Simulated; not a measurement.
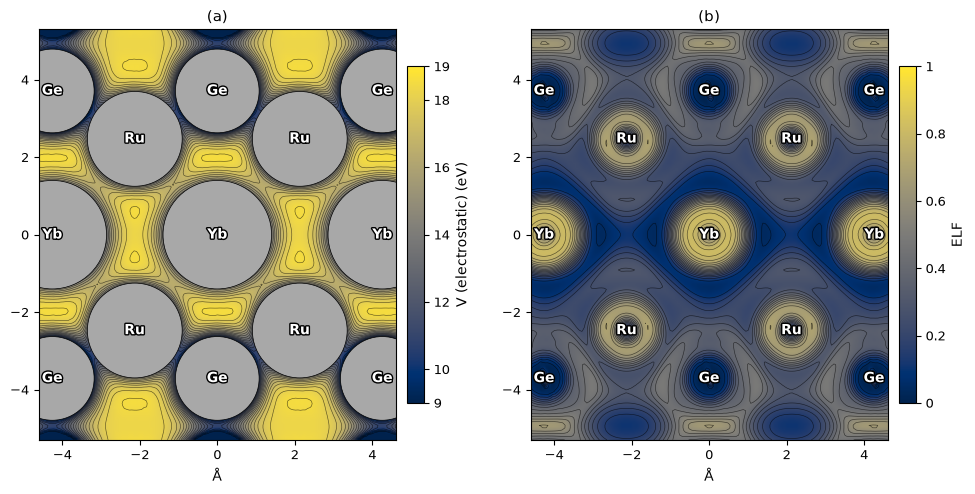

Figure. YbGe2Ru2. (a) electrostatic potential (local pseudopotential plus Hartree) felt by an electron; (b) ELF on the (010) plane of the conventional cell. Grey discs cover the atomic cores in the potential map.

Space group I4/mmm; not relaxed (largest force 1.1 eV/Å); computed pressure about −6 GPa in this cell; no Hubbard U on the f states and no spin–orbit coupling; the program warned that a starting moment wasn't kept; spin-polarised, but the moments vanished.

Theory: Kohn-Sham DFT of a periodic cell, PBEsol, built-in PAW.

In a PAW calculation such maps are meaningful between the atoms, not at the nuclei.

Input file:

```
crystal:
  lattice:
    - [-2.1291544871, 2.1291544871, 4.9457376297]
    - [2.1291544871, -2.1291544871, 4.9457376297]
    - [2.1291544871, 2.1291544871, -4.9457376297]
  atoms:
    - { symbol: Yb, position: [0.0, 0.0, 0.0], spin: 1.0 }
    - { symbol: Ru, position: [0.25, 0.75, 0.5], spin: 1.0 }
    - { symbol: Ru, position: [0.75, 0.25, 0.5], spin: 1.0 }
    - { symbol: Ge, position: [0.625, 0.625, 0.0] }
    - { symbol: Ge, position: [0.375, 0.375, 0.0] }
hamiltonian:
  xc: pbesol
  pseudopotentials: { kind: paw }
magnetization:
  spin_polarized: true
kpoints:
  mp_grid: { grid: [9, 9, 9] }
scf:
  occupations: { method: fermi_dirac, width: 0.05 }
output:
  forces: true
  stress: true
  eigenvalues: true
  write_density: true
  write_potential: true
  elf: true
  volumetric_format: npy
```

Run with:

```sh
dft run input.yaml --threads 2 --pin off --max-ram 5632MiB --backend cpu --events-out ev --progress --plain --runs-dir out
```

Below, planes, directions and counts refer to the conventional cell (a = 4.26 Å, b = 4.26 Å, c = 9.89 Å, α = 90.00°, β = 90.00°, γ = 90.00°).

### What does the map show?

Atoms in the plane: Yb, Ru and Ge.
Ge–Ru (2.46 Å): the ELF is about 0.40 at the midpoint.
Yb–Ru (3.26 Å): the ELF is about 0.20 at the midpoint (no shared electron pair shows on this line).
Yb–Ge (3.71 Å): the ELF is about 0.15 at the midpoint and 0.05 at its lowest between the atoms: no shared electron pair shows on this line.
The features right at Yb and Ru lie inside the PAW spheres, where the map follows smoothed inner orbitals and isn't to be read closely.
Outside the cores the potential energy rises away from the atoms and is highest about 1.7 Å from the nearest atoms; its zero is arbitrary.

### Metal or insulator at this level of theory?

It has no gap at the Fermi level in this calculation.
